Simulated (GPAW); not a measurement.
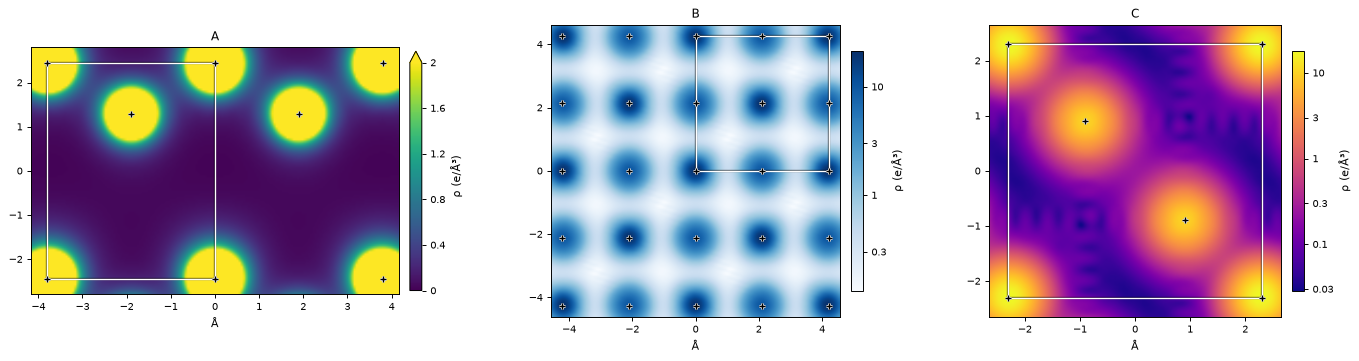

The valence pseudo-density of 3 systems, each on a plane through atoms (crosses mark nuclei in the plane).

Level of theory: Kohn-Sham DFT of a periodic cell, PBE, GPAW PAW data sets (gpaw-data 1.2.1) (GPAW).

System 1: CoO, the (11̄0) plane of the conventional cell. Space group I4/mmm; spin-polarised.

```cif
data_structure
_symmetry_space_group_name_H-M 'P 1'
_symmetry_Int_Tables_number 1
_cell_length_a 3.0160
_cell_length_b 3.0160
_cell_length_c 4.2145
_cell_angle_alpha 90.000
_cell_angle_beta 90.000
_cell_angle_gamma 90.000
_cell_volume 38.34
loop_
_atom_site_label
_atom_site_type_symbol
_atom_site_fract_x
_atom_site_fract_y
_atom_site_fract_z
_atom_site_occupancy
Co1 Co 0.00000 0.00000 0.00000 1
Co2 Co 0.50000 0.50000 0.50000 1
O1 O 0.00000 0.00000 0.50000 1
O2 O 0.50000 0.50000 0.00000 1
```

System 2: SnO, the (100) plane of the conventional cell. Space group P4/nmm; a cell that goes back to a database of computed crystals (as listed there, or changed since), not necessarily the ambient phase; not relaxed (largest force 0.3 eV/Å); computed pressure about 3 GPa in this cell.

```cif
data_structure
_symmetry_space_group_name_H-M 'P 1'
_symmetry_Int_Tables_number 1
_cell_length_a 3.8137
_cell_length_b 3.8137
_cell_length_c 4.8869
_cell_angle_alpha 90.000
_cell_angle_beta 90.000
_cell_angle_gamma 90.000
_cell_volume 71.08
loop_
_atom_site_label
_atom_site_type_symbol
_atom_site_fract_x
_atom_site_fract_y
_atom_site_fract_z
_atom_site_occupancy
Sn1 Sn 0.50000 0.00000 0.76463 1
Sn2 Sn 0.00000 0.50000 0.23537 1
O1 O 0.00000 0.00000 0.00000 1
O2 O 0.50000 0.50000 0.00000 1
```

System 3: TiO2, the (001) plane of the conventional cell. Space group P4₂/mnm; a cell that goes back to a database of computed crystals (as listed there, or changed since), not necessarily the ambient phase; computed pressure about 5 GPa in this cell.

```
Ti O
1.0
     4.59984    0.00000    0.00000
     0.00000    4.59984    0.00000
     0.00000    0.00000    2.95921
Ti O
2 4
Cartesian
  0.0000 0.0000 1.4796
  2.2999 2.2999 0.0000
  1.3998 1.3998 1.4796
  0.9001 3.6997 0.0000
  3.6997 0.9001 0.0000
  3.2000 3.2000 1.4796
```

Question: Match each panel to its system.

Answer: Panel A is system 2, SnO: the plane holds Sn and O. Sn–O (2.23 Å): ρ is about 0.48 e/Å³ halfway. Panel B is system 1, CoO: the plane holds Co and O. Co–O (2.11 Å): ρ at the midpoint is about 0.44 e/Å³. Panel C is system 3, TiO2: the plane holds Ti and O. Ti–O (1.98 Å): the density is about 0.68 e/Å³ at the midpoint.

Timing: 3 timed runs behind this (PBE single point; inputs of 2 to 6 atoms) took 88 s to 1.8 min of wall time each, on one thread of various Arm Neoverse and Intel Xeon processors. The hosts were shared with other jobs.
